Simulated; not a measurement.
## Geometry relaxation of Zr₈HO₁₆ (charge +1) (part 1 of 3)

System: Zr₈HO₁₆ (defect cell, 25 atoms in the cell, total charge +1).
Method: DFT PBE, scalar-relativistic, plane waves, PAW, no spin polarisation.

The structure derives from an entry of the Crystallography Open Database. Figures and captions count atoms from 1; the log counts them from 0 in places.

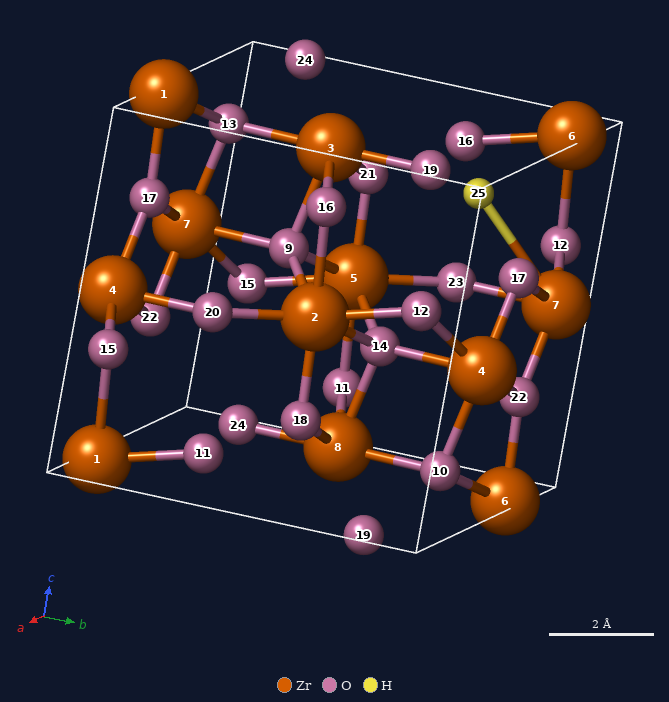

Fig. 1: The starting structure (ball-and-stick view of the cell of the calculation, seen slightly off an axis; atoms are numbered from 1 in the order of the input).

## The input
```yaml
crystal:
  lattice:
    - [-4.3102227893, 0.0, -5.2813556712]
    - [5.1896884994, 5.2419021699, -0.0244493882]
    - [5.1896884994, -5.2419021699, -0.0244493882]
  atoms:
    - { symbol: Zr, position: [0.7899801497, 0.0547616584, 0.0109867312] }
    - { symbol: Zr, position: [0.7899801497, 0.5547616584, 0.5109867312] }
    - { symbol: Zr, position: [0.7100198503, 0.4890132688, 0.9452383416] }
    - { symbol: Zr, position: [0.7100198503, 0.9890132688, 0.4452383416] }
    - { symbol: Zr, position: [0.2100198503, 0.4452383416, 0.4890132688] }
    - { symbol: Zr, position: [0.2100198503, 0.9452383416, 0.9890132688] }
    - { symbol: Zr, position: [0.2899801497, 0.0109867312, 0.5547616584] }
    - { symbol: Zr, position: [0.2899801497, 0.5109867312, 0.0547616584] }
    - { symbol: O, position: [0.5244473575, 0.3660665814, 0.6093417947] }
    - { symbol: O, position: [0.5244473575, 0.8660665814, 0.1093417947] }
    - { symbol: O, position: [0.9755526425, 0.3906582053, 0.1339334186] }
    - { symbol: O, position: [0.9755526425, 0.8906582053, 0.6339334186] }
    - { symbol: O, position: [0.4755526425, 0.1339334186, 0.8906582053] }
    - { symbol: O, position: [0.4755526425, 0.6339334186, 0.3906582053] }
    - { symbol: O, position: [0.0244473575, 0.1093417947, 0.3660665814] }
    - { symbol: O, position: [0.0244473575, 0.6093417947, 0.8660665814] }
    - { symbol: O, position: [0.6499644151, 0.0206330977, 0.6943121399] }
    - { symbol: O, position: [0.6499644151, 0.5206330977, 0.1943121399] }
    - { symbol: O, position: [0.8500355849, 0.8056878601, 0.9793669023] }
    - { symbol: O, position: [0.8500355849, 0.3056878601, 0.4793669023] }
    - { symbol: O, position: [0.3500355849, 0.4793669023, 0.8056878601] }
    - { symbol: O, position: [0.3500355849, 0.9793669023, 0.3056878601] }
    - { symbol: O, position: [0.1499644151, 0.6943121399, 0.5206330977] }
    - { symbol: O, position: [0.1499644151, 0.1943121399, 0.0206330977] }
    - { symbol: H, position: [0.4539261064, 0.811055381, 0.844770103] }
total_charge: 1
basis:
  ecutwfc: 420
  xc_grid: 2
kpoints:
  mp_grid: { grid: [2, 2, 2], shift: [0.5, 0.5, 0.5] }
hamiltonian:
  xc: pbe
scf:
  occupations: { method: gaussian, width: 0.02 }
output:
  forces: true
  stress: false
  eigenvalues: true
  write_density: true
  write_potential: true
  elf: true
  volumetric_format: npy
relax:
  adjacent_minimum: "off"
  f_tol: 0.02
  max_steps: 60
```

Command:
```bash
dft run input.yaml --threads 4 --pin off --max-ram 10240MiB --backend cpu --events-out ev --progress --plain --runs-dir out
```

## The program's output
```
Engine: dft, x86_64-unknown-linux-gnu
Pseudopotentials: kind: paw
Pseudopotential: Zr, paw, valence charge 12, recommended cutoff 420 eV (normal), Zr.paw
Pseudopotential: O, paw, valence charge 6, recommended cutoff 420 eV (normal), O.paw
Pseudopotential: H, paw, valence charge 1, recommended cutoff 420 eV (normal), H.paw
Functional definition: PBE
  parameter kappa = 0.804
  parameter beta = 0.06672455060314922
  exchange = pbe_x(kappa = kappa, mu = beta*pi^2/3)
  correlation = pbe_c(beta = beta)
Crystal: 25 atoms, lattice volume = 288.451 Å³
Basis set: ecut = 420 eV, 5661 PW (Γ), exchange–correlation on 96×100×100 points (8 copies of the dense FFT grid, shifted against one another)
Bands: 121, of which v1, the nominal top of the filled ones, is band 96 counted from 1 (95 counted from 0)
Symmetry: 1 space group operations
Space group: P1 (ITA 1), of the structure as read, at distance tolerance 6.6e-5 Å
k-points: 4 of 8 (time reversal used)
Non-local potential: Zr, projectors of the file, l = 0: 3, l = 1: 2, l = 2: 2, l = 3: 2
Non-local potential: O, projectors of the file, l = 0: 2, l = 1: 2, l = 2: 1
Non-local potential: H, projectors of the file, l = 0: 2, l = 1: 1
PAW form: soft (Blöchl's): semilocal exchange-correlation on the pseudo side does not see the compensation charge
PAW one-centre angular grid: Zr, 590 points (default); XC on 64 Gauss nodes
PAW one-centre angular grid: O, 110 points (default); XC on 64 Gauss nodes
PAW one-centre angular grid: H, 110 points (default); XC on 64 Gauss nodes
Initial density: superposition of atomic densities (neutral atoms scaled as one to the charged cell's electrons: chi_scale 0, normalization atom), corrected by the library's trained network
Initial wavefunctions: pseudopotential atomic-orbital guess
Functional: x = pbe(κ = 0.804, μ = 0.2195149727645171), c = pbe(β = 0.06672455060314922)
SCF iter   1: F=—  HF=-42617.120978 eV  |F-HF|=—  |Δ(HF+E_count)|=         —  Δρ=2.16e-2  dr2=2.34e0  ethr=1.77e-3  ⟨swp⟩=5.0  Hψ=1762  notcnv=0  defer=60
preconditioner: auto → Resta (q_TF=auto, 2.549 Å⁻¹)  ε∞=4.1  [insulator: Δε(μ)=1.916 eV  Ē_g=16.574 eV  σ=0.020 eV  W_gap=1.00  n_scr=76 (ndim 8)  ℏωp=29.0 eV  f_vac=0.027  D(μ)=0.00/eV (n_scr^D=0)  ε∞_Penn≈4.1]
SCF iter   2: F=—  HF=-42616.534784 eV  |F-HF|=—  |Δ(HF+E_count)|=   5.86e-1  Δρ=9.12e-3  dr2=3.26e-1  ethr=1.22e-3  ⟨swp⟩=2.2  Hψ=776  notcnv=0  defer=77
SCF iter   3: F=—  HF=-42616.449358 eV  |F-HF|=—  |Δ(HF+E_count)|=   8.54e-2  Δρ=4.71e-3  dr2=6.30e-2  ethr=1.70e-4  ⟨swp⟩=3.0  Hψ=773  notcnv=0  defer=77
SCF iter   4: F=—  HF=-42616.437596 eV  |F-HF|=—  |Δ(HF+E_count)|=   1.18e-2  Δρ=1.82e-3  dr2=6.74e-3  ethr=3.28e-5  ⟨swp⟩=2.0  Hψ=724  notcnv=0  defer=77
SCF iter   5: F=—  HF=-42616.437993 eV  |F-HF|=—  |Δ(HF+E_count)|=   3.97e-4  Δρ=1.26e-3  dr2=4.66e-3  ethr=3.51e-6  ⟨swp⟩=2.0  Hψ=692  notcnv=0  defer=77
SCF iter   6: F=—  HF=-42616.437250 eV  |F-HF|=—  |Δ(HF+E_count)|=   7.43e-4  Δρ=2.43e-4  dr2=2.74e-4  ethr=2.43e-6  ⟨swp⟩=2.0  Hψ=706  notcnv=0  defer=77
SCF iter   7: F=—  HF=-42616.437281 eV  |F-HF|=—  |Δ(HF+E_count)|=   3.02e-5  Δρ=1.66e-4  dr2=8.13e-5  ethr=1.43e-7  ⟨swp⟩=2.0  Hψ=638  notcnv=0  defer=77
SCF iter   8: F=—  HF=-42616.437280 eV  |F-HF|=—  |Δ(HF+E_count)|=   4.16e-7  Δρ=7.44e-5  dr2=1.93e-5  ethr=4.24e-8  ⟨swp⟩=2.0  Hψ=647  notcnv=0  defer=77
SCF iter   9: F=-42616.437281 eV  HF=-42616.437281 eV  |F-HF|=1.22e-7  |Δ(HF+E_count)|=   6.39e-7  Δρ=2.60e-5  dr2=1.89e-6  ethr=5.21e-9  ⟨swp⟩=18.0  Hψ=4078  notcnv=0
SCF 1 converged in 9 iterations: F = -42616.437281 eV  dr2 = 1.89e-6
  Residual-converged pass: ⟨swp⟩=1.0  Hψ=500  notcnv=0  max |occ|·‖R‖ = 7.0e-9 eV (tolerance 1.0e-8 eV)  dr2=1.89e-6  dr2_onsite=8.36e-8  max |Δocc| = 3.2e-207
  greatest PAW one-centre occupation: 0.995 electrons in one spin orbital (limit 2), on the Zr atom at site 0 (counted from 0), in its partial waves of l = 0
relax step   1: F+E_penalty+E_count = -42616.43728084 eV  Δ(F+E_penalty+E_count) = +0.000e0 eV  max|allowed force component| = 3.045e0 eV/Å  Δτ_max = 0.0000 Å  (9 SCF iters, dr2 threshold 1.00e-5 eV, accepted)
Initial density: handed on by an earlier stage of this run
Initial wavefunctions: those handed on with the density
iter 1 solved again at ethr=1.73e-4 eV; its pass at ethr=3.10e-3 eV (dr2=3.31e-1 eV) is discarded
SCF iter   1: F=—  HF=-42617.264504 eV  |F-HF|=—  |Δ(HF+E_count)|=         —  Δρ=1.05e-2  dr2=3.27e-1  ethr=1.73e-4  ⟨swp⟩=1.0  Hψ=1548  notcnv=0  defer=76
preconditioner: auto → Resta (q_TF=auto, 2.549 Å⁻¹)  ε∞=4.1  [insulator: Δε(μ)=2.219 eV  Ē_g=16.558 eV  σ=0.020 eV  W_gap=1.00  n_scr=76 (ndim 8)  ℏωp=29.0 eV  f_vac=0.029  D(μ)=0.00/eV (n_scr^D=0)  ε∞_Penn≈4.1]
SCF iter   2: F=—  HF=-42617.199770 eV  |F-HF|=—  |Δ(HF+E_count)|=   6.47e-2  Δρ=5.00e-3  dr2=4.80e-2  ethr=1.71e-4  ⟨swp⟩=2.2  Hψ=632  notcnv=0  defer=76
SCF iter   3: F=—  HF=-42617.191607 eV  |F-HF|=—  |Δ(HF+E_count)|=   8.16e-3  Δρ=2.22e-3  dr2=1.31e-2  ethr=2.50e-5  ⟨swp⟩=2.0  Hψ=797  notcnv=0  defer=77
SCF iter   4: F=—  HF=-42617.189806 eV  |F-HF|=—  |Δ(HF+E_count)|=   1.80e-3  Δρ=6.73e-4  dr2=9.37e-4  ethr=6.81e-6  ⟨swp⟩=2.0  Hψ=640  notcnv=0  defer=77
SCF iter   5: F=—  HF=-42617.189936 eV  |F-HF|=—  |Δ(HF+E_count)|=   1.30e-4  Δρ=4.25e-4  dr2=5.03e-4  ethr=4.88e-7  ⟨swp⟩=2.0  Hψ=663  notcnv=0  defer=77
SCF iter   6: F=-42617.189881 eV  HF=-42617.189876 eV  |F-HF|=4.64e-6  |Δ(HF+E_count)|=   5.98e-5  Δρ=9.46e-5  dr2=1.74e-5  ethr=5.21e-8  ⟨swp⟩=15.5  Hψ=4397  notcnv=0
SCF 2 converged in 6 iterations: F = -42617.189881 eV  dr2 = 1.74e-5
[... from here on the iterations of each SCF are left out, up to the last one ...]
relax step   2: F+E_penalty+E_count = -42617.18988112 eV  Δ(F+E_penalty+E_count) = -7.526e-1 eV  max|allowed force component| = 1.310e0 eV/Å  Δτ_max = 0.1918 Å  (6 SCF iters, dr2 threshold 1.00e-4 eV, accepted)
preconditioner: auto → Resta (q_TF=auto, 2.549 Å⁻¹)  ε∞=4.1  [insulator: Δε(μ)=2.944 eV  Ē_g=16.578 eV  σ=0.020 eV  W_gap=1.00  n_scr=76 (ndim 8)  ℏωp=29.0 eV  f_vac=0.030  D(μ)=0.00/eV (n_scr^D=0)  ε∞_Penn≈4.1]
SCF 3 converged in 6 iterations: F = -42617.701432 eV  dr2 = 3.33e-6
relax step   3: F+E_penalty+E_count = -42617.70143223 eV  Δ(F+E_penalty+E_count) = -5.116e-1 eV  max|allowed force component| = 1.607e0 eV/Å  Δτ_max = 0.1911 Å  (6 SCF iters, dr2 threshold 1.00e-4 eV, accepted)
preconditioner: auto → Resta (q_TF=auto, 2.549 Å⁻¹)  ε∞=4.0  [insulator: Δε(μ)=3.666 eV  Ē_g=16.626 eV  σ=0.020 eV  W_gap=1.00  n_scr=76 (ndim 8)  ℏωp=29.0 eV  f_vac=0.031  D(μ)=0.00/eV (n_scr^D=0)  ε∞_Penn≈4.0]
SCF 4 converged in 6 iterations: F = -42618.279206 eV  dr2 = 2.37e-6
relax step   4: F+E_penalty+E_count = -42618.27920578 eV  Δ(F+E_penalty+E_count) = -5.778e-1 eV  max|allowed force component| = 1.622e0 eV/Å  Δτ_max = 0.1955 Å  (6 SCF iters, dr2 threshold 1.00e-4 eV, accepted)
preconditioner: auto → Resta (q_TF=auto, 2.549 Å⁻¹)  ε∞=4.0  [insulator: Δε(μ)=3.754 eV  Ē_g=16.684 eV  σ=0.020 eV  W_gap=1.00  n_scr=76 (ndim 8)  ℏωp=29.0 eV  f_vac=0.032  D(μ)=0.00/eV (n_scr^D=0)  ε∞_Penn≈4.0]
SCF 5 converged in 6 iterations: F = -42618.881640 eV  dr2 = 3.85e-6
relax step   5: F+E_penalty+E_count = -42618.88163966 eV  Δ(F+E_penalty+E_count) = -6.024e-1 eV  max|allowed force component| = 1.237e0 eV/Å  Δτ_max = 0.1955 Å  (6 SCF iters, dr2 threshold 1.00e-4 eV, accepted)
preconditioner: auto → Resta (q_TF=auto, 2.549 Å⁻¹)  ε∞=4.0  [insulator: Δε(μ)=3.746 eV  Ē_g=16.721 eV  σ=0.020 eV  W_gap=1.00  n_scr=76 (ndim 8)  ℏωp=29.0 eV  f_vac=0.032  D(μ)=0.00/eV (n_scr^D=0)  ε∞_Penn≈4.0]
SCF 6 converged in 6 iterations: F = -42618.967774 eV  dr2 = 9.03e-6
relax step   6: F+E_penalty+E_count = -42618.96777400 eV  Δ(F+E_penalty+E_count) = -8.613e-2 eV  max|allowed force component| = 3.980e0 eV/Å  Δτ_max = 0.1951 Å  (6 SCF iters, dr2 threshold 1.00e-4 eV, accepted)
preconditioner: auto → Resta (q_TF=auto, 2.549 Å⁻¹)  ε∞=4.0  [insulator: Δε(μ)=3.805 eV  Ē_g=16.705 eV  σ=0.020 eV  W_gap=1.00  n_scr=76 (ndim 8)  ℏωp=29.0 eV  f_vac=0.031  D(μ)=0.00/eV (n_scr^D=0)  ε∞_Penn≈4.0]
SCF 7 converged in 6 iterations: F = -42619.303474 eV  dr2 = 7.75e-6
relax step   7: F+E_penalty+E_count = -42619.30347434 eV  Δ(F+E_penalty+E_count) = -3.357e-1 eV  max|allowed force component| = 3.185e-1 eV/Å  Δτ_max = 0.2000 Å  (6 SCF iters, dr2 threshold 1.00e-4 eV, accepted)
preconditioner: auto → Resta (q_TF=auto, 2.549 Å⁻¹)  ε∞=4.0  [insulator: Δε(μ)=3.787 eV  Ē_g=16.730 eV  σ=0.020 eV  W_gap=1.00  n_scr=76 (ndim 8)  ℏωp=29.0 eV  f_vac=0.032  D(μ)=0.00/eV (n_scr^D=0)  ε∞_Penn≈4.0]
SCF 8 converged in 7 iterations: F = -42619.270725 eV  dr2 = 1.20e-6
relax step   8: F+E_penalty+E_count = -42619.27072530 eV  Δ(F+E_penalty+E_count) = +3.275e-2 eV  max|allowed force component| = 6.069e-1 eV/Å  Δτ_max = 0.2000 Å  (7 SCF iters, dr2 threshold 6.34e-6 eV, rejected (line search))
preconditioner: auto → Resta (q_TF=auto, 2.549 Å⁻¹)  ε∞=4.0  [insulator: Δε(μ)=3.806 eV  Ē_g=16.717 eV  σ=0.020 eV  W_gap=1.00  n_scr=76 (ndim 8)  ℏωp=29.0 eV  f_vac=0.031  D(μ)=0.00/eV (n_scr^D=0)  ε∞_Penn≈4.0]
SCF 9 converged in 8 iterations: F = -42619.350997 eV  dr2 = 5.94e-8
relax step   9: F+E_penalty+E_count = -42619.35099725 eV  Δ(F+E_penalty+E_count) = -4.752e-2 eV  max|allowed force component| = 1.579e-1 eV/Å  Δτ_max = 0.1000 Å  (8 SCF iters, accepted)
preconditioner: auto → Resta (q_TF=auto, 2.549 Å⁻¹)  ε∞=4.0  [insulator: Δε(μ)=3.830 eV  Ē_g=16.718 eV  σ=0.020 eV  W_gap=1.00  n_scr=76 (ndim 8)  ℏωp=29.0 eV  f_vac=0.031  D(μ)=0.00/eV (n_scr^D=0)  ε∞_Penn≈4.0]
SCF 10 converged in 7 iterations: F = -42619.354036 eV  dr2 = 1.32e-7
relax step  10: F+E_penalty+E_count = -42619.35403596 eV  Δ(F+E_penalty+E_count) = -3.039e-3 eV  max|allowed force component| = 6.667e-2 eV/Å  Δτ_max = 0.0365 Å  (7 SCF iters, dr2 threshold 1.56e-6 eV, accepted)
preconditioner: auto → Resta (q_TF=auto, 2.549 Å⁻¹)  ε∞=4.0  [insulator: Δε(μ)=3.811 eV  Ē_g=16.715 eV  σ=0.020 eV  W_gap=1.00  n_scr=76 (ndim 8)  ℏωp=29.0 eV  f_vac=0.032  D(μ)=0.00/eV (n_scr^D=0)  ε∞_Penn≈4.0]
SCF 11 converged in 5 iterations: F = -42619.354350 eV  dr2 = 2.00e-7
relax step  11: F+E_penalty+E_count = -42619.35435005 eV  Δ(F+E_penalty+E_count) = -3.141e-4 eV  max|allowed force component| = 5.012e-2 eV/Å  Δτ_max = 0.0049 Å  (5 SCF iters, dr2 threshold 7.92e-7 eV, accepted)
preconditioner: auto → Resta (q_TF=auto, 2.549 Å⁻¹)  ε∞=4.0  [insulator: Δε(μ)=3.817 eV  Ē_g=16.715 eV  σ=0.020 eV  W_gap=1.00  n_scr=76 (ndim 8)  ℏωp=29.0 eV  f_vac=0.031  D(μ)=0.00/eV (n_scr^D=0)  ε∞_Penn≈4.0]
SCF 12 converged in 4 iterations: F = -42619.354517 eV  dr2 = 3.22e-7
relax step  12: F+E_penalty+E_count = -42619.35451657 eV  Δ(F+E_penalty+E_count) = -1.665e-4 eV  max|allowed force component| = 5.209e-3 eV/Å  Δτ_max = 0.0042 Å  (4 SCF iters, dr2 threshold 4.48e-7 eV, accepted)
iter 1 solved again at ethr=1.66e-10 eV; its pass at ethr=3.10e-3 eV (dr2=3.19e-7 eV) is discarded
SCF iter   1: F=—  HF=-42619.354597 eV  |F-HF|=—  |Δ(HF+E_count)|=         —  Δρ=1.05e-5  dr2=3.19e-7  ethr=1.66e-10  ⟨swp⟩=1.0  Hψ=1152  notcnv=0
SCF iter   2: F=—  HF=-42619.354517 eV  |F-HF|=—  |Δ(HF+E_count)|=   8.01e-5  Δρ=6.41e-6  dr2=1.24e-7  ethr=1.66e-10  ⟨swp⟩=2.0  Hψ=787  notcnv=0
SCF iter   3: F=-42619.354517 eV  HF=-42619.354517 eV  |F-HF|=3.70e-8  |Δ(HF+E_count)|=   5.31e-8  Δρ=4.52e-6  dr2=5.80e-8  ethr=5.21e-11  ⟨swp⟩=8.0  Hψ=2850  notcnv=0
SCF 13 converged in 3 iterations: F = -42619.354517 eV  dr2 = 5.80e-8
relax step  13: F+E_penalty+E_count = -42619.35451663 eV  Δ(F+E_penalty+E_count) = -5.776e-8 eV  max|allowed force component| = 5.200e-3 eV/Å  Δτ_max = 0.0000 Å  (3 SCF iters, accepted)
```

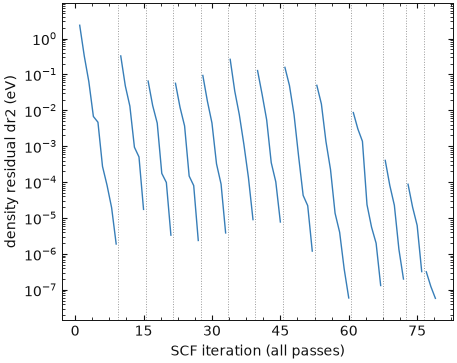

Fig. 2: Convergence of the self-consistent field: density residual dr2 against the SCF iteration. The dotted lines part the SCF passes of the relaxation: geometry steps, rejected trials and re-solves on a re-selected basis. The 13 passes take 3 to 9 iterations each, 79 in all.

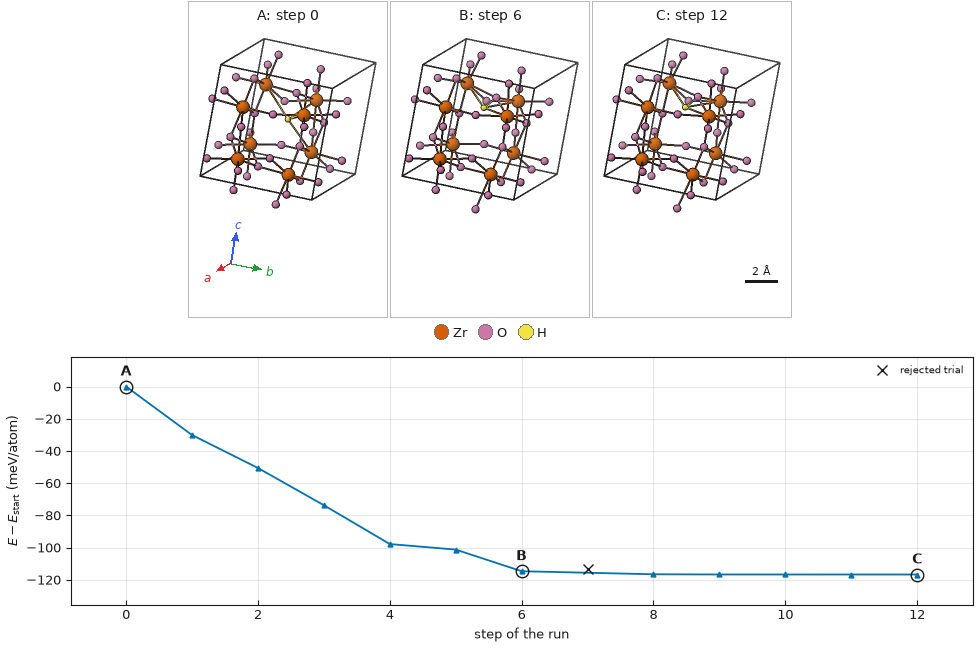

Fig. 3: Frames of the relaxation (ball-and-stick view of the cell of the calculation (origin shifted), with bonded neighbours outside it, seen slightly off an axis) above the curves, on which the letters mark them (the first geometry is step 0 here and step 1 in the log).

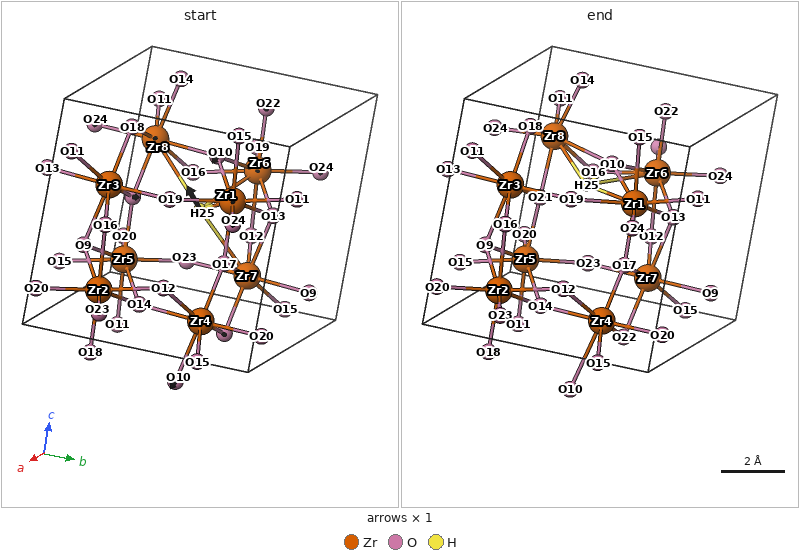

Fig. 4: Before (left) and after (right) the relaxation, at one scale (ball-and-stick view of the cell of the calculation (origin shifted), with bonded neighbours outside it, seen slightly off an axis). The black arrows give the displacements, at true length. The largest move is that of H25, 0.89 Å. By element the largest moves are H 0.89 Å, O 0.30 Å, Zr 0.12 Å. The lattice vectors keep their values. Among the contacts that change: Zr7–H25 2.721 → 3.652 Å, O10–H25 1.785 → 1.054 Å, Zr8–H25 2.821 → 2.140 Å, Zr1–H25 1.952 → 2.340 Å. New near contacts form: O10–H25 (1.78 → 1.05 Å), Zr8–H25 (2.82 → 2.14 Å). Among the angles that change: Zr1–H25–Zr8 116.7° → 148.5°, Zr1–O10–Zr8 132.6° → 146.9°, Zr6–H25–Zr8 76.5° → 87.6°. Over 12 geometry steps the energy falls by 117 meV per atom. Largest force component: 3 eV/Å at the start, 0.0052 eV/Å at the end. The line search rejected the trial step at point 7 (counted from 0) and went back. (Atoms are counted from 1 in the order of the input.)

```
SCF converged after 3 iterations
Free energy (F): -42619.354517 eV
Harris-Foulkes:  -42619.354517 eV  (|F-HF|=3.70e-8)
Internal energy: -42619.354517 eV  (E = F + TS)
E sigma→0 (E₀):  -42619.354517 eV
Fermi energy:    12.050725 eV
--- Per-component energies (eV) ---
  E_band       = -795.639310
  E_kinetic    = 5488.138495
  E_local      = -10311.701342  (includes V_loc(G=0)·N_el)
  E_nonlocal   = 1370.063473
  E_hartree    = 3456.151890
  E_xc         = -2491.137913
  E_vxc        = -3056.115926  (∫ρ·V_xc dr)
  E_paw        = -26149.582798  (= ΣΔE_a)
  E_vpaw       = -1198.367084  (= ΣTr[D̂ρ^β])
  E_aug_tail   = 0.038656  (compensation charges beyond the density's cutoff)
  E_ewald      = -13981.324978
  E_smearing   = -0.000000  (= −TS)
  E_closure    = 0.000000  (closes the sum)
  E_deformation_potential = 19.906197  (in the stress; not in F)
  Σ components = -42619.354517   (vs F -42619.354517, Δ=0.00e0)
```

The PBE relaxation behind this (25 atoms in its input) needed 42 s on 4 threads of Intel Xeon 6975P-C (Granite Rapids), with a peak memory of 1 GiB. The host was shared, and the program was a development build.
